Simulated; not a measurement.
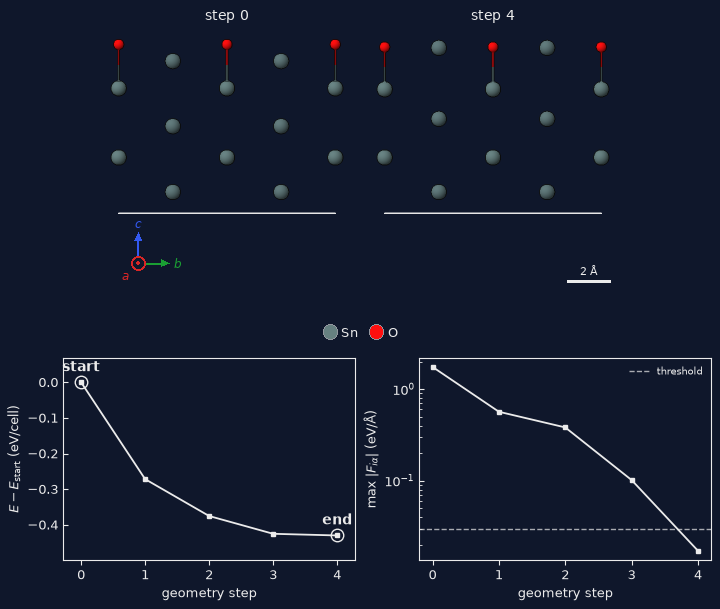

First and last geometry of a constrained relaxation of a slab of composition Sn5O (cut from the I4/mmm phase), with the history of the run. Style: ball-and-stick. Shown: the 2 × 2 repeat of the cell, outlined in the plane, without the vacuum, along the a axis.

Case: O put over a Sn atom of a lower plane. The slab is the (1 0 0) face of Sn with O on it. 2 atoms are held fixed.

The calculation used DFT PBEsol, scalar-relativistic, plane waves, PAW.

The input:
```yaml
crystal:
  lattice:
    - [3.234653267, 0.0, 0.0]
    - [0.0, 5.0677589036, 0.0]
    - [0.0, 0.0, 25.469306534]
  atoms:
    - { symbol: Sn, position: [0.5, 0.5, 0.3337350386] }
    - { symbol: Sn, position: [0.0, 0.0, 0.3972360464] }
    - { symbol: Sn, position: [0.5, 0.5, 0.454673128] }
    - { symbol: Sn, position: [0.0, 0.0, 0.524304631] }
    - { symbol: Sn, position: [0.5, 0.5, 0.5742920132] }
    - { symbol: O, position: [0.0, 0.0, 0.6049171109] }
basis:
  ecutwfc: 420
kpoints:
  mp_grid: { grid: [9, 6, 1] }
hamiltonian:
  xc: pbesol
scf:
  occupations: { method: gaussian, width: 0.1 }
output:
  forces: true
  eigenvalues: true
  write_density: true
  write_potential: true
  elf: true
  volumetric_format: npy
relax:
  adjacent_minimum: "off"
  f_tol: 0.03
  max_steps: 70
  constraints: [{ sites: [0, 1] }]
efield:
  axis: 3
  dipole_correction: true
  ramp_width: 0.04
```

Command:
```bash
dft run input.yaml --threads 2 --pin off --max-ram 5120MiB --backend cpu --events-out ev --progress --plain --runs-dir out
```

> What do the curves and the structures tell?

It converged. The largest move is that of Sn5, 0.62 Å along the normal (+c). Largest moves by element: Sn 0.62 Å, O 0.12 Å. The cell doesn't change. Among the contacts that change: Sn4–O6 2.053 → 1.975 Å. After 4 geometry steps the energy has fallen by 0.430 eV per cell of the calculation. The largest force component left free by the constraints goes from 1.7 to 0.017 eV/Å. The run took 2.2 min on 2 threads of Arm Neoverse V2, with other jobs on the host, peak memory 0.73 GiB.

Limits of the set-up: the periodic images lie only 3.2 Å apart, so the values are limited by the cell's size.
